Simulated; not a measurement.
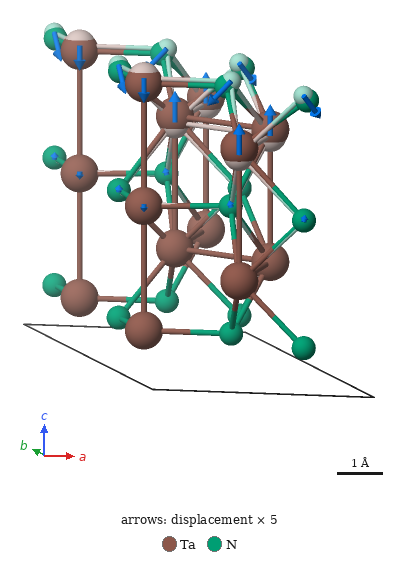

This is a constrained relaxation of a slab of composition Ta$_{7}$N$_{9}$ (cut from the P-62m phase). The starting structure is drawn faded, the final one solid; blue arrows show the displacements, magnified 5 times.

A ball-and-stick model of the 1 × 2 repeat of the cell, outlined in the plane, without the vacuum (origin shifted), seen slightly off an axis.

Case: clean slab, lower half held. The slab is the (0 0 1) face of TaN. 6 atoms are held fixed.

Level of theory: DFT PBEsol, scalar-relativistic, plane waves, PAW. Settings: plane-wave cutoff 420 eV; k-point mesh 6 × 6 × 1; occupations gaussian; smearing width 0.1 eV; no spin polarisation; dipole correction; atoms relaxed in a fixed cell; force threshold 0.03 eV/Å; at most 70 steps.

Question: What did the optimiser do to the structure, and how much energy did it gain?

Answer: The largest moves, 0.16 Å, are those of N atoms. Largest moves by element: N 0.16 Å, Ta 0.15 Å. The cell doesn't change. Among the contacts that change: Ta–Ta 2.896 → 3.042 Å, N–Ta 2.153 → 2.021 Å, N–Ta 2.037 → 1.926 Å, Ta–Ta 3.322 → 3.217 Å. Bond angles that change, for instance: Ta–N–Ta 87.9° → 95.4°, Ta–N–Ta 104.9° → 109.2°, Ta–N–Ta 87.9° → 84.1°. The energy falls by 1.706 eV per cell of the calculation in 4 accepted moves (5 points after the start). Largest force component left free by the constraints: 5.1 eV/Å at the start, 0.023 eV/Å at the end. 1 step only repeated the SCF at the same geometry. The run took 31 s on 2 threads of AMD EPYC 9R45 96-Core Processor (Zen 5), on a shared host, peak memory 1 GiB.
